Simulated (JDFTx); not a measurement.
**A series of single points on CaSe**

System: CaSe (Fm-3m, 2 atoms in the cell).
Method: Kohn-Sham DFT of a periodic cell, PBE, PseudoDojo-SR-PBE-0.5-standard, no spin polarisation (JDFTx 1.7.0 (patched build)).

The 7 runs differ only in the geometry, by an even scaling of the cell at fixed fractional positions. The structure derives from an entry of the Crystallography Open Database.

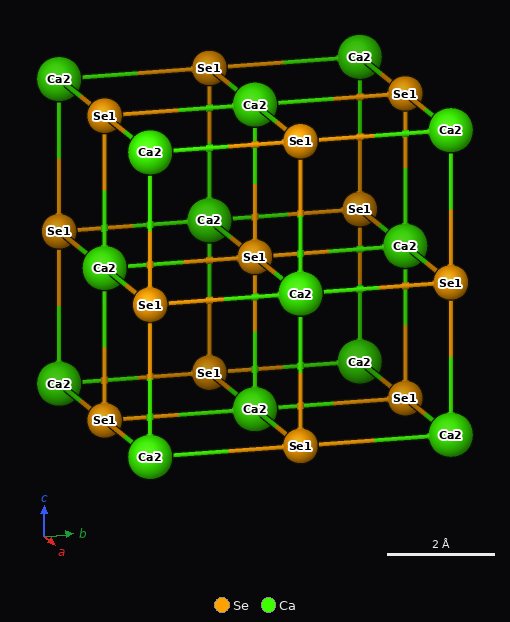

Figure 1. The structure of run 4 (ball-and-stick view of the cell 4 times as large as that of the calculation, set on its symmetry axes, seen slightly off an axis; atoms are numbered from 1 in the order of the input).

## Input of run 4
```
lattice \
    0.0000000000     5.5860304244     5.5860304244 \
    5.5860304244     0.0000000000     5.5860304244 \
    5.5860304244     5.5860304244     0.0000000000
coords-type Lattice
ion Se     0.5000000000     0.5000000000     0.5000000000 1
ion Ca     0.0000000000     0.0000000000     0.0000000000 1

ion-species pseudo/Se.upf
ion-species pseudo/Ca.upf
elec-cutoff 43 344
elec-ex-corr gga-PBE
kpoint-folding 8 8 8
elec-smearing Fermi 0.0018374661
elec-n-bands 19
electronic-SCF nIterations 100 energyDiffThreshold 1e-09
electronic-minimize nIterations 30 energyDiffThreshold 1e-7
forces-output-coords Cartesian

dump-name run.$VAR
dump End Ecomponents EigStats BandEigs Kpoints Forces Stress
```

Command:
```bash
jdftx -c 1 -i CaSe.in -o CaSe.out
```

Run 6 differs from it as follows:
```diff
-    0.0000000000     5.5860304244     5.5860304244 \
-    5.5860304244     0.0000000000     5.5860304244 \
-    5.5860304244     5.5860304244     0.0000000000
+    0.0000000000     5.6595392545     5.6595392545 \
+    5.6595392545     0.0000000000     5.6595392545 \
+    5.6595392545     5.6595392545     0.0000000000
```

## Results, with one run withheld

```tsv
run	volume per atom (Å³)	free energy per atom, from the lowest run given (meV)	pressure (GPa)	gap on the mesh (eV)
1	24.280	29.95	4.81	1.87
2	24.796	16.64	3.46	1.93
3	25.313	7.46	2.24	1.98
4	25.829	2.04	1.14	2.03
5	26.346	0.00	0.14	2.08
6	26.863	?	?	?
7	27.379	4.82	−1.58	2.16
```

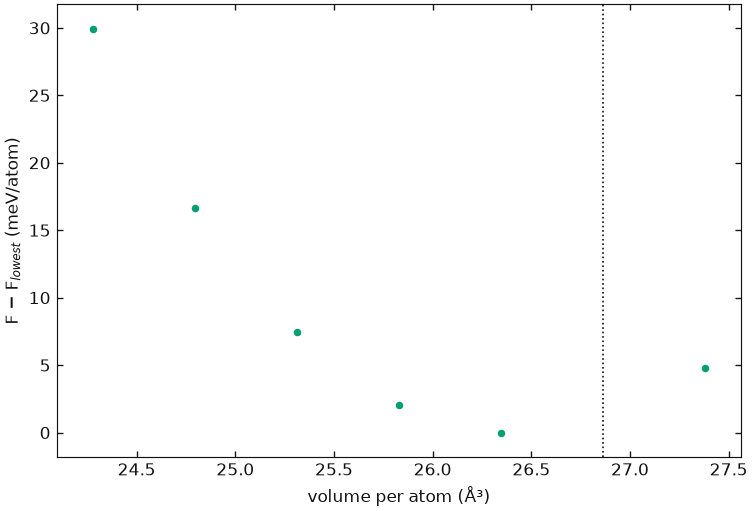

Figure 2. Free energy per atom of the runs given; the dotted line marks run 6.

Fit the runs given and predict run 6.

A cubic polynomial in V^(−2/3) (the Birch–Murnaghan form), fitted to the 6 runs given, misses them by under 0.01 meV per atom. With x = V^(−2/3) − 0.11505 Å⁻², it reads F = 3.7559 + 3258.1 x + 7.0128e+05 x² + 4.3267e+05 x³ (meV per atom). At run 6 it gives 1.03 meV per atom, and the run itself gives 1.02. The slope of the fit gives a pressure −dF/dV of −0.76 GPa there, and the run prints −0.76 GPa. The fit has its minimum at 26.423 Å³ per atom, where V d²F/dV² gives 47.8 GPa: the bulk modulus at this level, since symmetry fixes the shape and the positions. The gap on the mesh goes, without turning, from 1.87 eV in run 1 to 2.16 eV in run 7; run 6 has 2.12 eV. These are gaps of this functional on this mesh, which can miss the band edges; they aren't the measured gap.

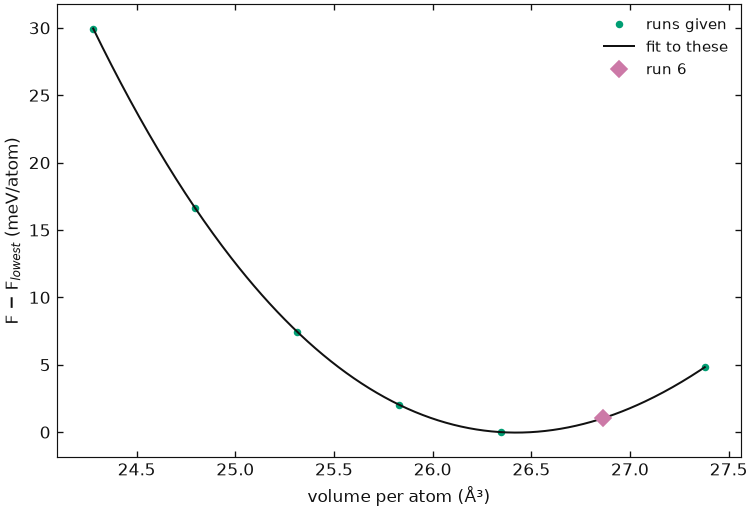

Figure 3. The fit and the withheld run.

## Some lines of the output (run 6)
```
[...]
unit cell volume = 362.554
     Etot =     -148.4119897077639507
        F =     -148.4119897077646328
	HOMO-LUMO gap: +0.077820
	Optical gap  : +0.110790 at state 20 ( [ +0.000000 +0.500000 +0.500000 ] spin 0 )
```

Run times: 7 timed runs behind this (PBE equation of state; inputs of 2 atoms) needed 74 to 93 s of wall time each (median 86 s), on one thread of Intel Xeon 6975P-C (Granite Rapids). The hosts were shared with other jobs.
